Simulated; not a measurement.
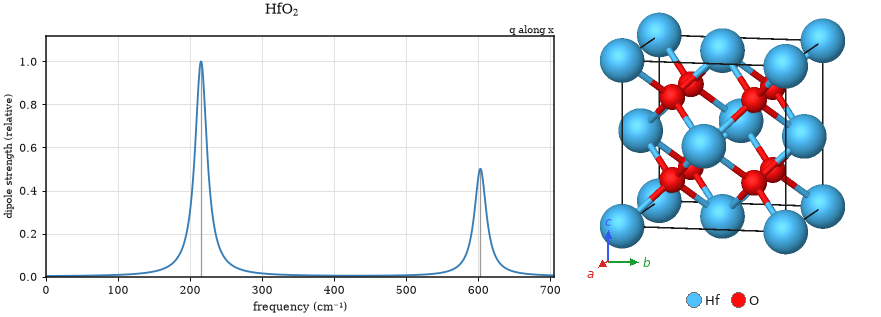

Polar optical modes, transverse and longitudinal, approaching the zone centre along x for HfO₂, space group Fm-3m (No. 225). Lines are broadened by Lorentzians of 20 cm⁻¹ full width; the spectrum is scaled to its strongest line. The conventional cell is drawn beside the plot.

The transverse (TO, twofold) lines lie at 215.3 and the longitudinal (LO) ones at 603.0 cm⁻¹, the same along x, y and z by the cubic symmetry.

Calculation: optical phonons of an insulator on the approach to the zone centre along x, y and z with the field of polar modes, imaginary frequencies are negative; plane waves with PAW datasets. Level: PBEsol, no spin polarisation.

```json
{"setting": "wave cutoff", "value": "420 eV"}
{"setting": "k mesh", "value": "8×8×8"}
{"setting": "occupations", "value": "fixed"}
{"setting": "volume relative to the relaxed cell", "value": "1.02"}
```

Starting cell:
```cif
data_structure
_symmetry_space_group_name_H-M 'P 1'
_symmetry_Int_Tables_number 1
_cell_length_a 3.5901
_cell_length_b 3.5901
_cell_length_c 3.5901
_cell_angle_alpha 60.000
_cell_angle_beta 60.000
_cell_angle_gamma 60.000
_cell_volume 32.72
loop_
_atom_site_label
_atom_site_type_symbol
_atom_site_fract_x
_atom_site_fract_y
_atom_site_fract_z
_atom_site_occupancy
Hf1 Hf 0.00000 0.00000 0.00000 1
O1 O 0.25000 0.25000 0.25000 1
O2 O 0.75000 0.75000 0.75000 1
```

Input of the run:
```
crystal:
  lattice:
    - [0.0, 2.5385813269, 2.5385813269]
    - [2.5385813269, 0.0, 2.5385813269]
    - [2.5385813269, 2.5385813269, 0.0]
  atoms:
    - { symbol: Hf, position: [0.0, 0.0, 0.0] }
    - { symbol: O, position: [0.25, 0.25, 0.25] }
    - { symbol: O, position: [0.75, 0.75, 0.75] }
basis:
  ecutwfc: 420
kpoints:
  mp_grid: { grid: [8, 8, 8] }
hamiltonian:
  xc: pbesol
scf:
  occupations: { method: fixed }
output:
  eigenvalues: true
phonons:
  method: dfpt
  dielectric: true
  rigid_motions: translations
  eigenvectors: true
```

Command:
```bash
dft run input.yaml --threads 1 --pin off --max-ram 3072MiB --backend cpu --events-out ev --progress --plain --runs-dir out
```

Cost: a run of the PBEsol phonon calculation behind this took 40 s (wall time) on one thread of Arm Neoverse V1, with a peak memory of 0.57 GiB. The host was shared, and the program was a development build.
